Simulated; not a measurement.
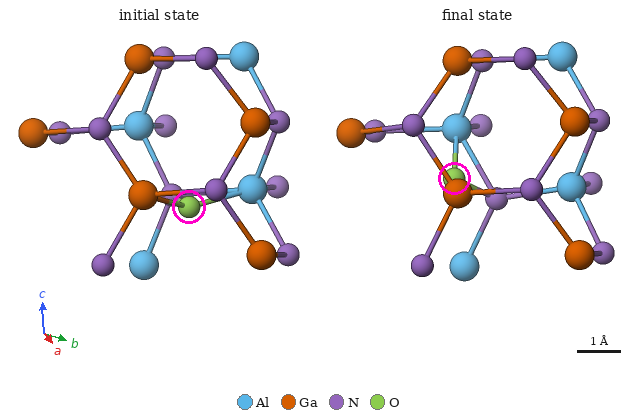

The two relaxed end points of a path for a defect cell of composition Al$_{4}$Ga$_{4}$N$_{8}$O (17 atoms in the cell). Style: ball-and-stick. Shown: the atoms within 3.7 Å of the middle of the path, slightly off an axis. The moving atom is ringed, with any periodic copies. Bonds to atoms that aren't drawn are left out.

All numbers below come from DFT PBE, scalar-relativistic, plane waves, PAW.

Input
```yaml
crystal:
  lattice:
    - [1.5861104019, -2.7472238026, 5.1427755772]
    - [1.5861104019, -2.7472238026, -5.1427755772]
    - [3.1722208039, 5.4944476051, 0.0]
  atoms:
    - { symbol: Al, position: [1.0026983169, -0.009242999, 0.4945010013] }
    - { symbol: Al, position: [0.470254029, 0.4989748, 0.4798711693] }
    - { symbol: Al, position: [0.9967396545, -0.0001723923, -0.0014316432] }
    - { symbol: Al, position: [0.5070372504, 0.5008770044, 0.0104936632] }
    - { symbol: Ga, position: [0.9076076036, 0.4157029215, 0.3376598504] }
    - { symbol: Ga, position: [0.4147713499, 0.9228666528, 0.3307540914] }
    - { symbol: Ga, position: [0.9699812371, 0.3798042915, 0.8353771702] }
    - { symbol: Ga, position: [0.4158948359, 0.9186588634, 0.8348428949] }
    - { symbol: "N", position: [0.7188802407, 0.6060311337, 0.3374185238] }
    - { symbol: "N", position: [0.2185435422, 0.1099232231, 0.3274946928] }
    - { symbol: "N", position: [0.6551459881, 0.6296724488, 0.8142664424] }
    - { symbol: "N", position: [0.2250013617, 0.1230354321, 0.8347649765] }
    - { symbol: "N", position: [0.8153658053, 0.1703515672, 0.4915609051] }
    - { symbol: "N", position: [0.297525443, 0.6935223817, 0.4934715015] }
    - { symbol: "N", position: [0.8146159134, 0.1931558146, 0.0058921991] }
    - { symbol: "N", position: [0.3458297263, 0.6973853532, 0.0140263142] }
    - { symbol: O, position: [0.9149998195, 0.6541095411, -0.162707077] }
basis:
  ecutwfc: 420
  xc_grid: 2
kpoints:
  mp_grid: { grid: [2, 2, 2], shift: [0.5, 0.5, 0.5] }
hamiltonian:
  xc: pbe
scf:
  occupations: { method: gaussian, width: 0.02 }
output:
  forces: true
neb:
  images: 3
  f_tol: 0.05
  max_iterations: 70
  order_check: false
  final_atoms:
    - { symbol: Al, position: [1.0037440003, -0.0081973156, 0.4945010013] }
    - { symbol: Al, position: [0.4808963693, 0.5096171403, 0.4798711693] }
    - { symbol: Al, position: [1.0096166588, 0.0034564128, 0.0104936632] }
    - { symbol: Al, position: [0.4987407491, 0.5018287023, -0.0014316432] }
    - { symbol: Ga, position: [0.9078874385, 0.4159827415, 0.3307540914] }
    - { symbol: Ga, position: [0.4219569289, 0.9300522468, 0.3376598504] }
    - { symbol: Ga, position: [0.9555728786, 0.365395933, 0.8353771702] }
    - { symbol: Ga, position: [0.4161840315, 0.918948059, 0.8348428949] }
    - { symbol: "N", position: [0.7175714697, 0.6089511506, 0.3274946928] }
    - { symbol: "N", position: [0.2313873901, 0.1185382831, 0.3374185238] }
    - { symbol: "N", position: [0.6845939935, 0.6591204543, 0.8142664424] }
    - { symbol: "N", position: [0.2117295444, 0.1097636148, 0.8347649765] }
    - { symbol: "N", position: [0.8212093379, 0.1761950998, 0.4915609051] }
    - { symbol: "N", position: [0.2999491198, 0.6959460585, 0.4934715015] }
    - { symbol: "N", position: [0.816640961, 0.1681965879, 0.0140263142] }
    - { symbol: "N", position: [0.3127363845, 0.6912762857, 0.0058921991] }
    - { symbol: O, position: [0.6831833818, 0.4222931035, -0.162707077] }
```

Launched with:
```bash
dft run input.yaml --threads 4 --pin off --max-ram 10240MiB --backend cpu --events-out ev --progress --plain --runs-dir out
```

What barrier does the band find between them, and by what path?

The two ends have the same energy, and the highest point, image 2, lies 0.173 eV above the start. The O atom travels furthest, 1.47 Å from end to end, along [−1 −1 0], on a path that bends up to 0.59 Å away from the straight line. At the highest image its nearest neighbour (N) is 1.51 Å away, against 1.47 Å at the start, and the surrounding atoms stand up to 0.21 Å off the mean of their end positions. The band is converged.

Energies of the converged images:

```csv
image,path (Å),E (eV)
0,0.00,0.000
1,0.53,0.111
2,1.06,0.173
3,1.59,0.111
4,2.12,0.000
```

The geometry at the top of the path:

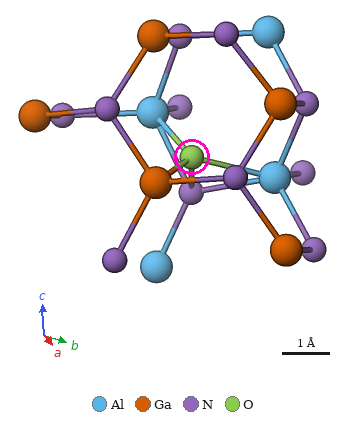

Limits of the set-up: the periodic images lie only 6.0 Å apart, so the values are limited by the cell's size.

A run of the PBE path search behind this (17 atoms in its input) needed 18 s of wall time on 4 threads of AMD EPYC 9R45 (Zen 5), with a peak memory of 0.93 GiB. The host was shared, and the program was a development build.
